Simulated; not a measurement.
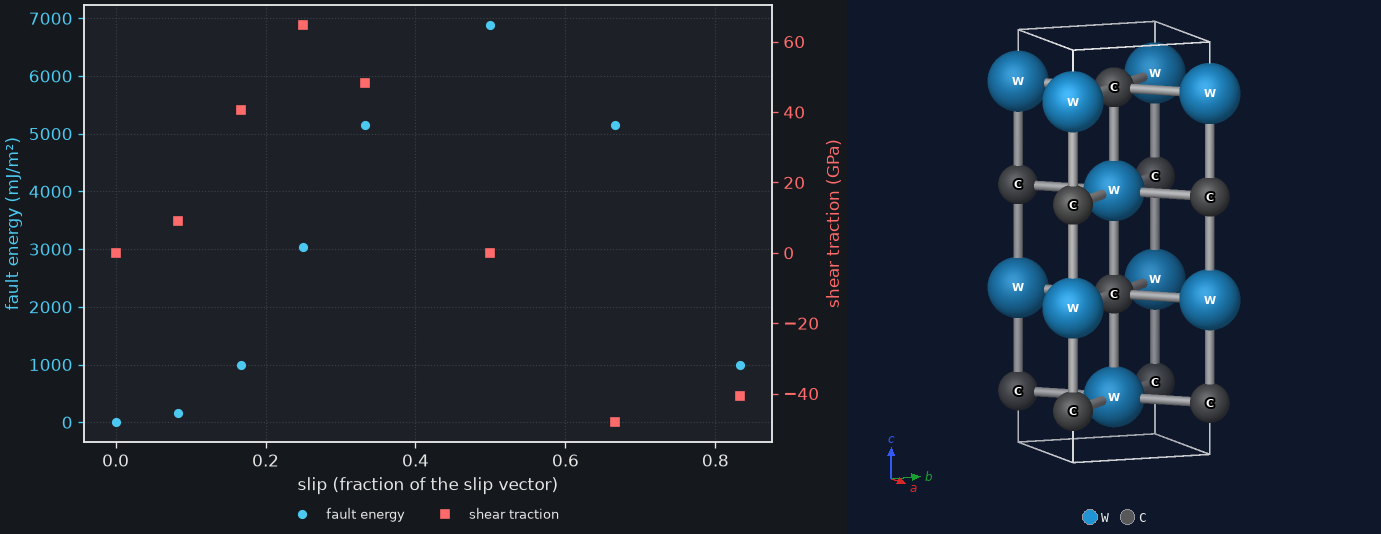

How it was computed, with an electronic-structure code: rigid slide of a crystal across a plane by tilting cell vector c, one fault a cell, unrelaxed, by plane-wave density functional theory with PAW datasets, free energies less that of the undisturbed cell; scalar-relativistic. Level: r2SCAN, no spin polarisation.

```json
{"setting": "wave cutoff", "value": "500 eV"}
{"setting": "k mesh", "value": "19×19×7"}
{"setting": "occupations", "value": "Gaussian"}
{"setting": "smearing width", "value": "0.15 eV"}
{"setting": "k shift", "value": "(0, 0, 0) (mesh steps)"}
{"setting": "start", "value": "relaxed"}
{"setting": "height of the cut", "value": "0 (fraction of cell vector c)"}
{"setting": "slip vector", "value": "(1, -1) (multiples of cell vectors a and b)"}
```

Starting cell:
```xyz
8
Lattice="-2.1824 -2.1824 0.0000 2.1824 -2.1824 0.0000 0.0000 0.0000 8.7297" Properties=species:S:1:pos:R:3 pbc="T T T"
W     0.0000   -2.1824    1.0912
W     0.0000    0.0000    3.2736
W     0.0000   -2.1824    5.4560
W     0.0000    0.0000    7.6385
C     0.0000    0.0000    1.0912
C     0.0000   -2.1824    3.2736
C     0.0000    0.0000    5.4560
C     0.0000   -2.1824    7.6385
```

**Figure.** Fault energy and shear traction against slip for WC, space group Fm-3m (No. 225). The cell is drawn beside the plot.

The points at slip 0.6667 and 0.8333 follow from computed ones by symmetry.

The highest fault energy among the points, a lower bound to the barrier to rigid slip along this vector, is 6890 mJ/m² at slip 0.5; no local minimum, hence no metastable fault, shows among the points. The shear traction goes from 0 GPa at slip 0.0000 to −41 GPa at 0.8333, not monotonically, with a high of 65 GPa at 0.2500 and a low of −48 GPa at 0.6667.

Keep in mind: atoms far too close at some points of the scan.

Cost: 6 of the runs behind this (r2SCAN single point; inputs of 8 atoms) took 35 s to 1.9 min of wall time each (median 87 s), on 2 threads of Intel Xeon Platinum 8488C (Sapphire Rapids). Launch command: `dft run input.yaml --threads 2 --pin off --max-ram 5120MiB --backend cpu --events-out ev --progress --plain --runs-dir out`. The hosts were shared, so the times are rough. The program was a development build.
